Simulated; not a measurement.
MnS

```xyz
8
Lattice="5.0147 0.0000 0.0000 0.0000 5.0147 0.0000 0.0000 0.0000 5.0147" Properties=species:S:1:pos:R:3 pbc="T T T"
Mn    0.0000    0.0000    0.0000
Mn    2.5074    2.5074    0.0000
Mn    2.5074    0.0000    2.5074
Mn    0.0000    2.5074    2.5074
S     2.5074    0.0000    0.0000
S     0.0000    2.5074    0.0000
S     0.0000    0.0000    2.5074
S     2.5074    2.5074    2.5074
```

Space group Fm-3m; spin-polarised.

Level of theory: Kohn-Sham DFT of a periodic cell, PBEsol with D3(BJ), built-in PAW.

In a PAW calculation such maps are meaningful between the atoms, not at the nuclei.

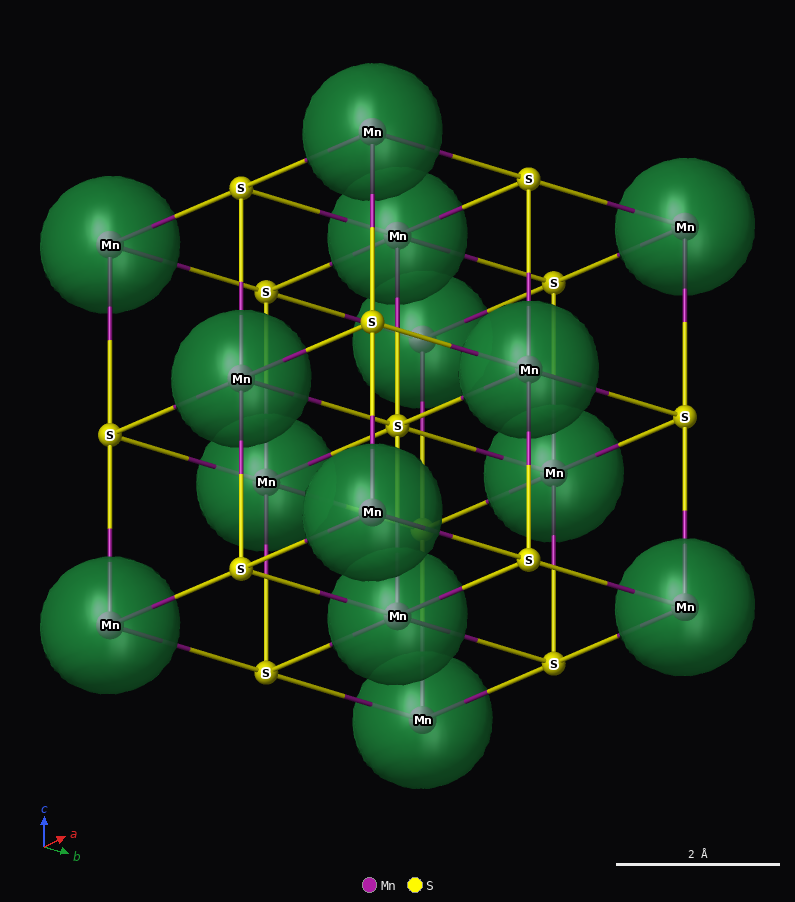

Figure 1. Isosurface of the spin density (up minus down) at +0.3 e/Å³ (green), seen at an oblique angle. Sticks mark near contacts.

Where is the spin, and how is it ordered?

The spin density sits on Mn: +3.8 μB (×4) in one cell of 8 atoms, with smaller moments on other sites: S (up to +0.11 μB): parallel moments, as they must be, since the calculation's own cell holds one magnetic site. The cell of the calculation (2 atoms) carries 4.3 μB of net spin moment.

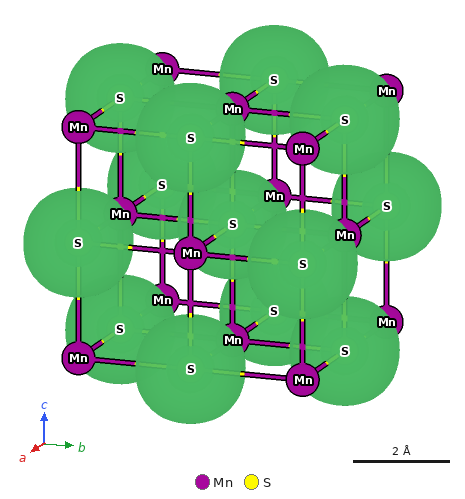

Figure 2. Isosurface of the electron localisation function at 0.65 (green), seen slightly off an axis. Only the valence region is drawn (cores and ρ < 0.01 e/Å³ removed). Sticks mark near contacts.

Describe the localisation domains.

The ELF exceeds this value in four regions wrapped around S (the valence shell of each), counted in one cell of 8 atoms. Regions shared between cells count once. Profiles from the grid: Mn–S (2.51 Å): the ELF peaks at about 0.85 in the valence shell of S, 0.8 Å from its nucleus, and is about 0.40 at the midpoint.

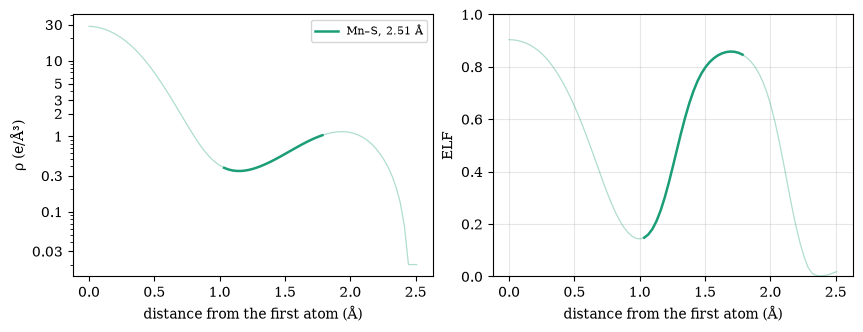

Figure 3. Valence electron density and ELF along straight lines between neighbouring atoms. Thin, pale parts lie inside the atomic spheres.

What can be read from the curves?

Mn–S (2.51 Å): ρ at the midpoint is about 0.37 e/Å³; the ELF peaks at about 0.85 in the valence shell of S, 0.8 Å from its nucleus, and is about 0.40 at the midpoint.

Does the calculation give a band gap?

It has no gap at the Fermi level in this calculation; for some compounds with open d or f shells that is a failure of the functional, or of the magnetic order tried, and not a property.

The PBEsol+D3(BJ) cell relaxation behind this (2 atoms in its input) took 30 s of wall time on 2 threads of Arm Neoverse V2, with a peak memory of 0.32 GiB. Launch command: `dft run input.yaml --threads 2 --pin off --max-ram 5632MiB --backend cpu --events-out ev --progress --plain --runs-dir out`. The host was shared, so the time is rough. The program was a development build.
